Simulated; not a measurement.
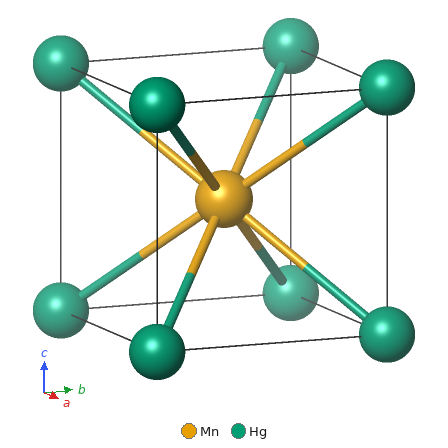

System: MnHg, space group P4/mmm (No. 123). The picture shows the cell.

Structure:
```yaml
crystal:
  lattice:
    - [3.28800, 0.00000, 0.00000]
    - [0.00000, 3.28800, 0.00000]
    - [0.00000, 0.00000, 3.31300]
  atoms:
    - { symbol: Mn, position: [0.50000, 0.50000, 0.50000] }
    - { symbol: Hg, position: [0.00000, 0.00000, 0.00000] }
```

How it was computed, with an electronic-structure code: several magnetic starts of one crystal ranked with cell and atoms relaxed in each order, signs over the magnetic atoms (u up, d down), a propagation vector with a half doubling the cell with reversed moments; plane-wave DFT of a periodic cell. Level: PBE.

- cell charge: 0 e
- exact exchange fraction: 0
- potentials: PAW default
- wave cutoff: 420 eV
- k mesh: 12x12x12
- occupation rule: Gaussian
- occupation width: 0.1 eV

The k mesh is that of the cell as given; doubled cells use half as many points along the doubled vectors; key: 1 = non-magnetic; 2 = ferromagnetic; 3 = antiferromagnetic doubled q=(0 0 1/2).

Describe the result: the energy above the lowest of each magnetic start.

Among these starts the lowest is no. 3; the next, no. 2, is 21 meV/atom higher.

| magnetic start | energy above the lowest (meV/atom) | largest site moment (μB) | final order |
| --- | --- | --- | --- |
| no. 1 | 600 | 0.000 | non-magnetic |
| no. 2 | 21 | 3.908 | ferromagnetic |
| no. 3 | 0 | 3.902 | antiferromagnetic |

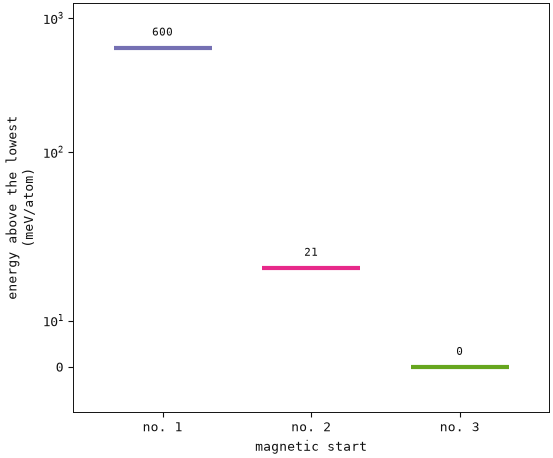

The energy axis is linear near zero and logarithmic beyond.

Timing: 3 timed runs behind this (PBE cell relaxation; inputs of 2 to 4 atoms) took 39 s to 3.3 min of wall time each, on one thread of Arm Neoverse V2. Launch command: `dft run input.yaml --threads 1 --pin off --max-ram 2560MiB --backend cpu --events-out ev --progress --plain --runs-dir out`. The hosts were shared, so the times are rough. The program was a development build.
